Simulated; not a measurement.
## SnO₂: a failed or faulty run and its cure

System: SnO₂ (slab, 24 atoms in the cell).
Method of run A: DFT PBEsol, scalar-relativistic, plane waves, PAW, no spin polarisation.

The structure derives from an entry of the Crystallography Open Database. The run did not end well. Text and figures count atoms from 1; the logs count them from 0 in places.

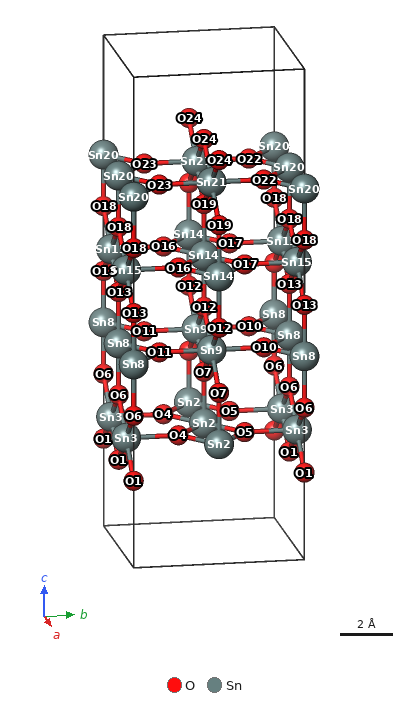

**Figure 1.** The structure as given in the input (ball-and-stick view of the 2 × 1 repeat of the cell, with the vacuum cut short, seen slightly off an axis; atoms are numbered from 1 in the order of the input). An atom can appear more than once, as a periodic image. Near neighbours in the periodic cell (some may lie outside the picture): O has 2 Sn at 2.07 Å; Sn has 5 O at 2.07 Å; Sn has 6 O at 2.07 Å; O has 3 Sn at 2.07 Å.

**Input, run A**
```yaml
crystal:
  lattice:
    - [3.2120684193, 0.0, 0.0]
    - [0.0, 6.7443405708, 0.0]
    - [0.0, 0.0, 27.7295853126]
  atoms:
    - { symbol: O, position: [0.0, 0.0, 0.2704692449] }
    - { symbol: Sn, position: [0.0, 0.5, 0.3175863299] }
    - { symbol: Sn, position: [0.5, 0.0, 0.3175863299] }
    - { symbol: O, position: [0.5, 0.3062765048, 0.3175863299] }
    - { symbol: O, position: [0.5, 0.6937234952, 0.3175863299] }
    - { symbol: O, position: [0.0, 0.0, 0.3647034149] }
    - { symbol: O, position: [0.0, 0.5, 0.3920783583] }
    - { symbol: Sn, position: [0.0, 0.0, 0.4391954433] }
    - { symbol: Sn, position: [0.5, 0.5, 0.4391954433] }
    - { symbol: O, position: [0.5, 0.8062765048, 0.4391954433] }
    - { symbol: O, position: [0.5, 0.1937234952, 0.4391954433] }
    - { symbol: O, position: [0.0, 0.5, 0.4863125283] }
    - { symbol: O, position: [0.0, 0.0, 0.5136874717] }
    - { symbol: Sn, position: [0.0, 0.5, 0.5608045567] }
    - { symbol: Sn, position: [0.5, 0.0, 0.5608045567] }
    - { symbol: O, position: [0.5, 0.3062765048, 0.5608045567] }
    - { symbol: O, position: [0.5, 0.6937234952, 0.5608045567] }
    - { symbol: O, position: [0.0, 0.0, 0.6079216417] }
    - { symbol: O, position: [0.0, 0.5, 0.6352965851] }
    - { symbol: Sn, position: [0.0, 0.0, 0.6824136701] }
    - { symbol: Sn, position: [0.5, 0.5, 0.6824136701] }
    - { symbol: O, position: [0.5, 0.8062765048, 0.6824136701] }
    - { symbol: O, position: [0.5, 0.1937234952, 0.6824136701] }
    - { symbol: O, position: [0.0, 0.5, 0.7295307551] }
basis:
  ecutwfc: 420
kpoints:
  mp_grid: { grid: [8, 4, 1] }
hamiltonian:
  xc: pbesol
scf:
  occupations: { method: gaussian, width: 0.05 }
  max_iter: 5
output:
  forces: true
  stress: true
  eigenvalues: true
efield:
  axis: 3
  dipole_correction: true
  ramp_width: 0.04
```

Launched with:
```bash
dft run input.yaml --threads 2 --pin off --max-ram 5120MiB --backend cpu --events-out ev --progress --plain --runs-dir out
```

Hardware: 2 threads of Intel Xeon (Granite Rapids), 32 GiB of memory available, shared host.

**Output, shortened to warnings, some set-up lines, iterations and results (run A)**
```
Error: did not converge after 5 iterations: dr2 = 3.78e-4 (threshold 1.00e-7), under the density mixer `msr1`, which `scf.mixing.algorithm: auto` chose by the deck's other keys (type `scf.mixing.algorithm: msr1` to keep it); raise `scf.max_iter`, which need not help a stalled SCF, or adjust the mixing (`scf.mixing`) or, under a smearing, its width (`scf.occupations.width`, in either direction: …
Basis set: ecut = 420 eV, 11821 PW (Γ), exchange–correlation on 48×96×384 points (8 copies of the dense FFT grid, shifted against one another)
Symmetry: 4 space group operations
k-points: 15 of 32
Initial density: superposition of atomic densities (neutral atoms: chi_scale 0, normalization atom), corrected by the library's trained network
[...]
SCF iter   1: F=—  HF=-56568.297530 eV  |F-HF|=—  |Δ(HF+E_count)|=         —  Δρ=1.13e-2  dr2=6.54e-1  ethr=1.77e-3  p=0.000 e·Å  D=3.52e-13 V/Å  ΔV_dip=-0.00 eV  …
SCF iter   2: F=—  HF=-56568.153442 eV  |F-HF|=—  |Δ(HF+E_count)|=   1.44e-1  Δρ=4.24e-3  dr2=9.31e-2  ethr=3.15e-4  p=-0.000 e·Å  D=-8.66e-7 V/Å  ΔV_dip=0.00 eV  …
SCF iter   3: F=—  HF=-56568.138607 eV  |F-HF|=—  |Δ(HF+E_count)|=   1.48e-2  Δρ=1.75e-3  dr2=2.34e-2  ethr=4.47e-5  p=-0.000 e·Å  D=-3.03e-6 V/Å  ΔV_dip=0.00 eV  …
SCF iter   4: F=—  HF=-56568.135659 eV  |F-HF|=—  |Δ(HF+E_count)|=   2.95e-3  Δρ=7.39e-4  dr2=2.54e-3  ethr=1.12e-5  p=0.000 e·Å  D=1.39e-6 V/Å  ΔV_dip=-0.00 eV  …
SCF iter   5: F=—  HF=-56568.135511 eV  |F-HF|=—  |Δ(HF+E_count)|=   1.49e-4  Δρ=2.88e-4  dr2=3.78e-4  ethr=1.22e-6  p=0.000 e·Å  D=9.25e-7 V/Å  ΔV_dip=-0.00 eV  …
Error: did not converge after 5 iterations: dr2 = 3.78e-4 (threshold 1.00e-7), under the density mixer `msr1`, which `scf.mixing.algorithm: auto` chose by the deck's other keys (type `scf.mixing.algorithm: msr1` to keep it); raise `scf.max_iter`, which need not help a stalled SCF, or adjust the …
```

**What should be changed in this input?**

The run did not converge: “did not converge after 5 iterations: dr2 = 3.78e-4 (threshold 1.00e-7), under the density mixer `msr1`, which `scf.mixing.algorithm: auto` chose by the deck's other keys (type `scf.mixing.algorithm: msr1` to keep it) …” Its last values aren't those of a finished run. Likely cause: The residual was still falling when the limit of 5 iterations cut the run off.

A run of the same system that converges differs from this input as follows (lines with − go, lines with + come):
```diff
-  max_iter: 5
+  n_extra_bands: 1
```

**Output, shortened to warnings, some set-up lines, iterations and results (run B)**
```
Basis set: ecut = 420 eV, 11821 PW (Γ), exchange–correlation on 48×96×384 points (8 copies of the dense FFT grid, shifted against one another)
Symmetry: 4 space group operations
k-points: 15 of 32
Initial density: superposition of atomic densities (neutral atoms: chi_scale 0, normalization atom), corrected by the library's trained network
[...]
SCF iter   1: F=—  HF=-56568.297424 eV  |F-HF|=—  |Δ(HF+E_count)|=         —  Δρ=1.12e-2  dr2=6.37e-1  ethr=1.77e-3  p=0.000 e·Å  D=3.52e-13 V/Å  ΔV_dip=-0.00 eV  …
SCF iter   2: F=—  HF=-56568.142871 eV  |F-HF|=—  |Δ(HF+E_count)|=   1.55e-1  Δρ=3.30e-3  dr2=4.56e-2  ethr=3.06e-4  p=-0.000 e·Å  D=-9.49e-6 V/Å  ΔV_dip=0.00 eV  …
SCF iter   3: F=—  HF=-56568.136795 eV  |F-HF|=—  |Δ(HF+E_count)|=   6.08e-3  Δρ=1.39e-3  dr2=1.35e-2  ethr=2.19e-5  p=-0.000 e·Å  D=-4.76e-6 V/Å  ΔV_dip=0.00 eV  …
SCF iter   4: F=—  HF=-56568.135523 eV  |F-HF|=—  |Δ(HF+E_count)|=   1.27e-3  Δρ=7.46e-4  dr2=2.95e-3  ethr=6.49e-6  p=-0.000 e·Å  D=-7.71e-6 V/Å  ΔV_dip=0.00 eV  …
SCF iter   5: F=—  HF=-56568.135539 eV  |F-HF|=—  |Δ(HF+E_count)|=   1.65e-5  Δρ=3.39e-4  dr2=5.82e-4  ethr=1.42e-6  p=0.000 e·Å  D=5.82e-7 V/Å  ΔV_dip=-0.00 eV  …
SCF iter   6: F=—  HF=-56568.135645 eV  |F-HF|=—  |Δ(HF+E_count)|=   1.06e-4  Δρ=1.19e-4  dr2=8.25e-5  ethr=2.80e-7  p=-0.000 e·Å  D=-1.47e-5 V/Å  ΔV_dip=0.00 eV  …
SCF iter   7: F=—  HF=-56568.135643 eV  |F-HF|=—  |Δ(HF+E_count)|=   1.86e-6  Δρ=2.67e-5  dr2=4.13e-6  ethr=3.97e-8  p=0.000 e·Å  D=1.29e-5 V/Å  ΔV_dip=-0.00 eV  …
SCF iter   8: F=—  HF=-56568.135647 eV  |F-HF|=—  |Δ(HF+E_count)|=   4.18e-6  Δρ=2.89e-5  dr2=5.84e-6  ethr=1.99e-9  p=-0.000 e·Å  D=-4.23e-5 V/Å  ΔV_dip=0.00 eV  …
SCF iter   9: F=—  HF=-56568.135647 eV  |F-HF|=—  |Δ(HF+E_count)|=   6.20e-7  Δρ=6.85e-6  dr2=2.76e-7  ethr=1.99e-9  p=0.000 e·Å  D=4.78e-6 V/Å  ΔV_dip=-0.00 eV  …
SCF iter  10: F=-56568.135647 eV  HF=-56568.135647 eV  |F-HF|=2.47e-8  |Δ(HF+E_count)|=   1.39e-8  Δρ=2.88e-6  dr2=4.86e-8  ethr=4.81e-11  p=-0.000 e·Å  D=-2.29e-6 V/Å  …
SCF 1 converged in 10 iterations: F = -56568.135647 eV  dr2 = 4.86e-8
SCF converged after 10 iterations
Free energy (F): -56568.135647 eV
Harris-Foulkes:  -56568.135647 eV  (|F-HF|=2.47e-8)
Internal energy: -56568.135647 eV  (E = F + TS)
E sigma→0 (E₀):  -56568.135647 eV
Entropy (-TS):   -0.000000 eV (-0.000 meV/atom)
Fermi energy:    1.410578 eV
Dipole field:    D = 0.000018 V/Å  (p = 0.000059 e·Å, saw-weighted, corrected)
Work function:   Φ+ = 6.7346 eV   Φ− = 6.7351 eV
Levels:          The Fermi level and band energies are counted from a zero that moves with the ramp; work functions are not
--- Per-component energies (eV) ---
  E_band       = -2295.109711
  E_kinetic    = 4307.922449
  E_local      = -237764.801619  (includes V_loc(G=0)·N_el)
  E_nonlocal   = 553.984893
  E_hartree    = 118196.026819
  E_xc         = -4173.308977
  E_vxc        = -2244.023636  (∫ρ·V_xc dr)
  E_paw        = -35043.735202  (= ΣΔE_a)
  E_vpaw       = -3540.235634  (= ΣTr[D̂ρ^β])
  E_aug_tail   = 0.039375  (compensation charges beyond the density's cutoff)
  E_efield     = 0.000000  (sawtooth field / dipole correction)
  E_vefield    = 0.000000  (∫n·V_field dr)
  E_ewald      = 97352.893292
  E_core_change = 2.843325  (= ΣΔE_core)
  E_smearing   = -0.000000  (= −TS)
  E_closure    = -0.000000  (closes the sum)
  Σ components = -56568.135647   (vs F -56568.135647, Δ=0.00e0)
--- Forces (eV/Å), atoms counted from 1 ---
  atom   1  O     -0.00000000    -0.00000000     1.10348755
  atom   2  Sn     0.00000000    -0.00000000     1.91603874
  atom   3  Sn     0.00000000     0.00000000    -2.44019680
  atom   4  O     -0.00000000     1.45875191    -0.65594402
  atom   5  O      0.00000000    -1.45875191    -0.65594402
  atom   6  O     -0.00000000     0.00000000     1.06981613
  atom   7  O     -0.00000000     0.00000000    -0.46519506
  atom   8  Sn    -0.00000000     0.00000000    -0.19107586
  atom   9  Sn     0.00000000    -0.00000000     0.33155668
  atom  10  O      0.00000000    -0.17731702     0.01680175
  atom  11  O     -0.00000000     0.17731702     0.01680175
  atom  12  O     -0.00000000     0.00000000    -0.07796354
  atom  13  O      0.00000000    -0.00000000     0.07795693
  atom  14  Sn     0.00000000     0.00000000     0.19110342
  atom  15  Sn    -0.00000000     0.00000000    -0.33154488
  atom  16  O      0.00000000    -0.17731959    -0.01680618
  atom  17  O     -0.00000000     0.17731959    -0.01680618
  atom  18  O      0.00000000    -0.00000000     0.46517737
  atom  19  O     -0.00000000    -0.00000000    -1.06988245
  atom  20  Sn    -0.00000000     0.00000000    -1.91600469
  atom  21  Sn    -0.00000000    -0.00000000     2.44020761
  atom  22  O     -0.00000000     1.45877591     0.65593669
  atom  23  O      0.00000000    -1.45877591     0.65593669
[...]
```

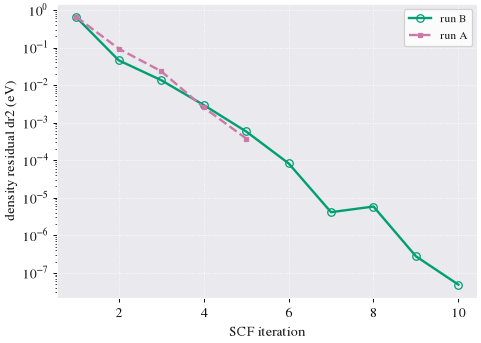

**Figure 2.** Convergence of the two runs: density residual dr2 against the SCF iteration. Run B takes 10 iterations in all, and run A stops after 5.

**The two runs side by side**

```tsv
quantity	run A	run B
outcome	not converged	converged
free energy per atom (eV)	–	−2357.0057
gap on the mesh (eV)	–	0.35
work function (eV)	–	6.73
largest force (eV/Å)	–	2.440
SCF iterations	–	10
irreducible k-points	–	15
plane waves at Γ	–	11821
wall time (shared host)	37 s	39 s
```
